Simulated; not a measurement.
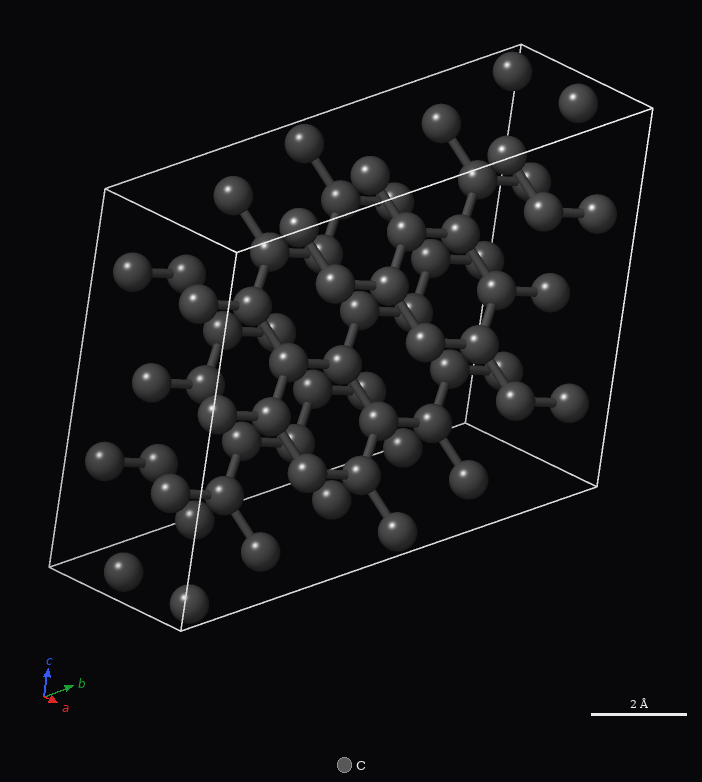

**Figure 1.** The structure (ball-and-stick view of the cell of the calculation, seen slightly off an axis). An atom can appear more than once, as a periodic image. Near neighbours in the periodic cell (some may lie outside the picture): C has 3 C at 1.42 Å.

## C: single-point calculation (part 1 of 2)

The run: single-point calculation of C (Fmmm, 64 atoms in the cell). Method and program: DFT PBE, scalar-relativistic, plane waves, PAW, no spin polarisation.

The structure derives from an entry of the Crystallography Open Database.

Output:
```
Warning: the atoms were moved onto the symmetric positions of the space group found under crystal.symmetry.tolerance 1.0e-5 (fractional; no operation is sought that the atoms, as they stand in a round, miss by more than twice it, and no atom is moved by as much as it), and the run uses the moved positions. Before a round's move an operation carried an atom to 1.43e-5 Å from where it should land, the largest such distance. Atom 4 (counting from 0) moved farthest, by 1.28e-5 Å; the longest move in fractions of the cell, of whichever atom, is 0.13 of the tolerance, in 1 round. To run the atoms as typed, lower crystal.symmetry.tolerance until the operations that they miss are no longer found, or set crystal.symmetry.detect: false (a key that needs symmetry detection or time reversal refuses this as the deck is read). The positions used, in the order of the run's atom list: position: [0.6666650000000001, 0.791667875, 0.04166787500000003]; position: [0.41666500000000006, 0.791667875, 0.291667875]; position: [0.166665, 0.791667875, 0.541667875]; position: [0.9166650000000001, 0.791667875, 0.791667875]; position: [0.41666500000000006, 0.541667875, 0.04166787500000003]; position: [0.166665, 0.541667875, 0.291667875]; position: [0.9166650000000001, 0.541667875, 0.541667875]; position: [0.6666650000000001, 0.541667875, 0.791667875]; position: [0.166665, 0.291667875, 0.04166787500000003]; position: [0.9166650000000001, 0.291667875, 0.291667875]; position: [0.6666650000000001, 0.291667875, 0.541667875]; position: [0.41666500000000006, 0.291667875, 0.791667875]; position: [0.9166650000000001, 0.041667875000000014, 0.04166787500000003]; position: [0.6666650000000001, 0.041667875000000014, 0.291667875]; position: [0.41666500000000006, 0.041667875000000014, 0.541667875]; position: [0.166665, 0.041667875000000014, 0.791667875]; position: [0.166665, 0.791667875, 0.04166787500000003]; position: [0.9166650000000001, 0.791667875, 0.291667875]; position: [0.6666650000000001, 0.791667875, 0.541667875]; position: [0.41666500000000006, 0.791667875, 0.791667875]; position: [0.9166650000000001, 0.541667875, 0.04166787500000003]; position: [0.6666650000000001, 0.541667875, 0.291667875]; position: [0.41666500000000006, 0.541667875, 0.541667875]; position: [0.166665, 0.541667875, 0.791667875]; position: [0.6666650000000001, 0.291667875, 0.04166787500000003]; position: [0.41666500000000006, 0.291667875, 0.291667875]; position: [0.166665, 0.291667875, 0.541667875]; position: [0.9166650000000001, 0.291667875, 0.791667875]; position: [0.41666500000000006, 0.041667875000000014, 0.04166787500000003]; position: [0.166665, 0.041667875000000014, 0.291667875]; position: [0.9166650000000001, 0.041667875000000014, 0.541667875]; position: [0.6666650000000001, 0.041667875000000014, 0.791667875]; position: [0.33333500000000005, 0.958332125, 0.208332125]; position: [0.08333500000000002, 0.958332125, 0.45833212500000003]; position: [0.833335, 0.958332125, 0.708332125]; position: [0.583335, 0.958332125, 0.958332125]; position: [0.08333500000000002, 0.708332125, 0.208332125]; position: [0.833335, 0.708332125, 0.45833212500000003]; position: [0.583335, 0.708332125, 0.708332125]; position: [0.33333500000000005, 0.708332125, 0.958332125]; position: [0.833335, 0.45833212500000003, 0.208332125]; position: [0.583335, 0.45833212500000003, 0.45833212500000003]; position: [0.33333500000000005, 0.45833212500000003, 0.708332125]; position: [0.08333500000000002, 0.45833212500000003, 0.958332125]; position: [0.583335, 0.208332125, 0.208332125]; position: [0.33333500000000005, 0.208332125, 0.45833212500000003]; position: [0.08333500000000002, 0.208332125, 0.708332125]; position: [0.833335, 0.208332125, 0.958332125]; position: [0.833335, 0.958332125, 0.208332125]; position: [0.583335, 0.958332125, 0.45833212500000003]; position: [0.33333500000000005, 0.958332125, 0.708332125]; position: [0.08333500000000002, 0.958332125, 0.958332125]; position: [0.583335, 0.708332125, 0.208332125]; position: [0.33333500000000005, 0.708332125, 0.45833212500000003]; position: [0.08333500000000002, 0.708332125, 0.708332125]; position: [0.833335, 0.708332125, 0.958332125]; position: [0.33333500000000005, 0.45833212500000003, 0.208332125]; position: [0.08333500000000002, 0.45833212500000003, 0.45833212500000003]; position: [0.833335, 0.45833212500000003, 0.708332125]; position: [0.583335, 0.45833212500000003, 0.958332125]; position: [0.08333500000000002, 0.208332125, 0.208332125]; position: [0.833335, 0.208332125, 0.45833212500000003]; position: [0.583335, 0.208332125, 0.708332125]; position: [0.33333500000000005, 0.208332125, 0.958332125];
Engine: dft, aarch64-unknown-linux-gnu
Pseudopotentials: kind: paw
Pseudopotential: C, paw, valence charge 4, recommended cutoff 420 eV (normal), C.paw
Functional definition: PBE
  parameter kappa = 0.804
  parameter beta = 0.06672455060314922
  exchange = pbe_x(kappa = kappa, mu = beta*pi^2/3)
  correlation = pbe_c(beta = beta)
Crystal: 64 atoms, lattice volume = 559.669 Å³
Basis set: ecut = 420 eV, 10989 PW (Γ), exchange–correlation on 108×128×128 points (8 copies of the dense FFT grid, shifted against one another)
Bands: 192, of which v1, the nominal top of the filled ones, is band 128 counted from 1 (127 counted from 0)
Symmetry: 128 space group operations
Space group: Fmmm (ITA 69), of the structure as read, at distance tolerance 8.2e-5 Å
k-points: 6 of 8
Non-local potential: C, projectors of the file, l = 0: 2, l = 1: 2, l = 2: 1
PAW form: soft (Blöchl's): semilocal exchange-correlation on the pseudo side does not see the compensation charge
PAW one-centre angular grid: C, 110 points (default); XC on 64 Gauss nodes
Initial density: superposition of atomic densities (neutral atoms: chi_scale 0, normalization atom), corrected by the library's trained network
Initial wavefunctions: pseudopotential atomic-orbital guess
Functional: x = pbe(κ = 0.804, μ = 0.2195149727645171), c = pbe(β = 0.06672455060314922)
SCF iter   1: F=—  HF=-16059.249638 eV  |F-HF|=—  |Δ(HF+E_count)|=         —  Δρ=2.34e-3  dr2=2.50e-2  ethr=1.77e-3  ⟨swp⟩=7.0  Hψ=5298  notcnv=0  defer=174
preconditioner: auto → Resta (q_TF=auto, 2.395 Å⁻¹)  ε∞=3.5  [insulator: Δε(μ)=1.068 eV  Ē_g=15.827 eV  σ=0.050 eV  W_gap=1.00  n_scr=132 (ndim 8)  ℏωp=25.1 eV  f_vac=0.004  D(μ)=0.00/eV (n_scr^D=0)  ε∞_Penn≈3.5]
SCF iter   2: F=—  HF=-16059.254939 eV  |F-HF|=—  |Δ(HF+E_count)|=   5.30e-3  Δρ=1.32e-3  dr2=8.66e-3  ethr=9.78e-6  ⟨swp⟩=2.0  Hψ=1809  notcnv=0  defer=234
SCF iter   3: F=—  HF=-16059.257572 eV  |F-HF|=—  |Δ(HF+E_count)|=   2.63e-3  Δρ=2.59e-4  dr2=2.01e-4  ethr=3.38e-6  ⟨swp⟩=2.0  Hψ=1563  notcnv=0  defer=16
automatic band count: iteration 3 solves 148 bands in place of 192: the levels show a gap, and the empty bands left out lie too high to hold charge; the band table lists the bands solved (type scf.n_extra_bands for more)
SCF iter   4: F=—  HF=-16059.257524 eV  |F-HF|=—  |Δ(HF+E_count)|=   4.72e-5  Δρ=5.09e-5  dr2=2.35e-5  ethr=7.86e-8  ⟨swp⟩=2.0  Hψ=1563  notcnv=0  defer=16
SCF iter   5: F=—  HF=-16059.257078 eV  |F-HF|=—  |Δ(HF+E_count)|=   4.46e-4  Δρ=1.91e-5  dr2=3.00e-6  ethr=9.16e-9  ⟨swp⟩=2.3  Hψ=1567  notcnv=0  defer=16
SCF iter   6: F=—  HF=-16059.257078 eV  |F-HF|=—  |Δ(HF+E_count)|=   4.08e-7  Δρ=4.80e-6  dr2=1.57e-7  ethr=1.17e-9  ⟨swp⟩=2.3  Hψ=1556  notcnv=0  defer=16
SCF iter   7: F=-16059.257078 eV  HF=-16059.257078 eV  |F-HF|=1.14e-9  |Δ(HF+E_count)|=   3.94e-8  Δρ=5.38e-7  dr2=1.75e-9  ethr=3.91e-11  ⟨swp⟩=11.3  Hψ=3923  notcnv=0
SCF 1 converged in 7 iterations: F = -16059.257078 eV  dr2 = 1.75e-9
  greatest PAW one-centre occupation: 0.675 electrons in one spin orbital (limit 2), on the C atom at site 63 (counted from 0), in its partial waves of l = 0
SCF converged after 7 iterations
Free energy (F): -16059.257078 eV
Harris-Foulkes:  -16059.257078 eV  (|F-HF|=1.14e-9)
Internal energy: -16059.257078 eV  (E = F + TS)
E sigma→0 (E₀):  -16059.257078 eV
Fermi energy:    7.334691 eV
--- Per-component energies (eV) ---
  E_band       = -531.609873
  E_kinetic    = 5842.247618
  E_local      = -9791.161033  (includes V_loc(G=0)·N_el)
  E_nonlocal   = 1752.834278
  E_hartree    = 2957.731394
  E_xc         = -3079.064081
  E_vxc        = -3812.908622  (∫ρ·V_xc dr)
  E_paw        = -6360.194112  (= ΣΔE_a)
  E_vpaw       = -438.081340  (= ΣTr[D̂ρ^β])
  E_aug_tail   = 0.000488  (compensation charges beyond the density's cutoff)
  E_ewald      = -7381.651630
  E_smearing   = -0.000000  (= −TS)
  E_closure    = 0.000000  (closes the sum)
  Σ components = -16059.257078   (vs F -16059.257078, Δ=0.00e0)
--- Forces (eV/Å), atoms counted from 1 ---
  atom   1  C      0.00000000     0.04481703     0.00077174
  atom   2  C     -0.00000000     0.04481703     0.00077174
  atom   3  C      0.00000000     0.04481703     0.00077174
  atom   4  C     -0.00000000     0.04481703     0.00077174
  atom   5  C     -0.00000000     0.04481703     0.00077174
  atom   6  C      0.00000000     0.04481703     0.00077174
  atom   7  C     -0.00000000     0.04481703     0.00077174
  atom   8  C      0.00000000     0.04481703     0.00077174
  atom   9  C      0.00000000     0.04481703     0.00077174
  atom  10  C      0.00000000     0.04481703     0.00077174
  atom  11  C      0.00000000     0.04481703     0.00077174
  atom  12  C     -0.00000000     0.04481703     0.00077174
  atom  13  C      0.00000000     0.04481703     0.00077174
  atom  14  C      0.00000000     0.04481703     0.00077174
  atom  15  C     -0.00000000     0.04481703     0.00077174
  atom  16  C      0.00000000     0.04481703     0.00077174
  atom  17  C      0.00000000     0.04481703     0.00077174
  atom  18  C     -0.00000000     0.04481703     0.00077174
  atom  19  C      0.00000000     0.04481703     0.00077174
  atom  20  C     -0.00000000     0.04481703     0.00077174
  atom  21  C     -0.00000000     0.04481703     0.00077174
  atom  22  C      0.00000000     0.04481703     0.00077174
  atom  23  C     -0.00000000     0.04481703     0.00077174
  atom  24  C     -0.00000000     0.04481703     0.00077174
  atom  25  C      0.00000000     0.04481703     0.00077174
  atom  26  C     -0.00000000     0.04481703     0.00077174
  atom  27  C     -0.00000000     0.04481703     0.00077174
  atom  28  C      0.00000000     0.04481703     0.00077174
  atom  29  C     -0.00000000     0.04481703     0.00077174
  atom  30  C     -0.00000000     0.04481703     0.00077174
  atom  31  C     -0.00000000     0.04481703     0.00077174
  atom  32  C      0.00000000     0.04481703     0.00077174
  atom  33  C     -0.00000000    -0.04481703    -0.00077174
  atom  34  C      0.00000000    -0.04481703    -0.00077174
  atom  35  C     -0.00000000    -0.04481703    -0.00077174
  atom  36  C      0.00000000    -0.04481703    -0.00077174
  atom  37  C      0.00000000    -0.04481703    -0.00077174
  atom  38  C      0.00000000    -0.04481703    -0.00077174
  atom  39  C      0.00000000    -0.04481703    -0.00077174
  atom  40  C     -0.00000000    -0.04481703    -0.00077174
  atom  41  C      0.00000000    -0.04481703    -0.00077174
  atom  42  C      0.00000000    -0.04481703    -0.00077174
  atom  43  C     -0.00000000    -0.04481703    -0.00077174
  atom  44  C      0.00000000    -0.04481703    -0.00077174
  atom  45  C      0.00000000    -0.04481703    -0.00077174
  atom  46  C     -0.00000000    -0.04481703    -0.00077174
  atom  47  C     -0.00000000    -0.04481703    -0.00077174
  atom  48  C     -0.00000000    -0.04481703    -0.00077174
  atom  49  C     -0.00000000    -0.04481703    -0.00077174
  atom  50  C      0.00000000    -0.04481703    -0.00077174
  atom  51  C     -0.00000000    -0.04481703    -0.00077174
  atom  52  C     -0.00000000    -0.04481703    -0.00077174
  atom  53  C     -0.00000000    -0.04481703    -0.00077174
  atom  54  C     -0.00000000    -0.04481703    -0.00077174
  atom  55  C      0.00000000    -0.04481703    -0.00077174
  atom  56  C     -0.00000000    -0.04481703    -0.00077174
  atom  57  C     -0.00000000    -0.04481703    -0.00077174
  atom  58  C      0.00000000    -0.04481703    -0.00077174
  atom  59  C     -0.00000000    -0.04481703    -0.00077174
  atom  60  C      0.00000000    -0.04481703    -0.00077174
  atom  61  C      0.00000000    -0.04481703    -0.00077174
  atom  62  C     -0.00000000    -0.04481703    -0.00077174
  atom  63  C      0.00000000    -0.04481703    -0.00077174
  atom  64  C     -0.00000000    -0.04481703    -0.00077174
  max |Σ_I F_I| component: 2.15e-17 eV/Å
--- Band table (eV; the first three rows and the last of 6) ---
```

A run of the calculation behind this (64 atoms in its input) took 9.4 s of wall time on 4 threads of Arm Neoverse V2, with a peak memory of 2.4 GiB. Command: `dft run input.yaml --threads 4 --pin off --max-ram 10240MiB --backend cpu --events-out ev --progress --plain --runs-dir out`. The host was shared, so the time is rough. The program was a development build.
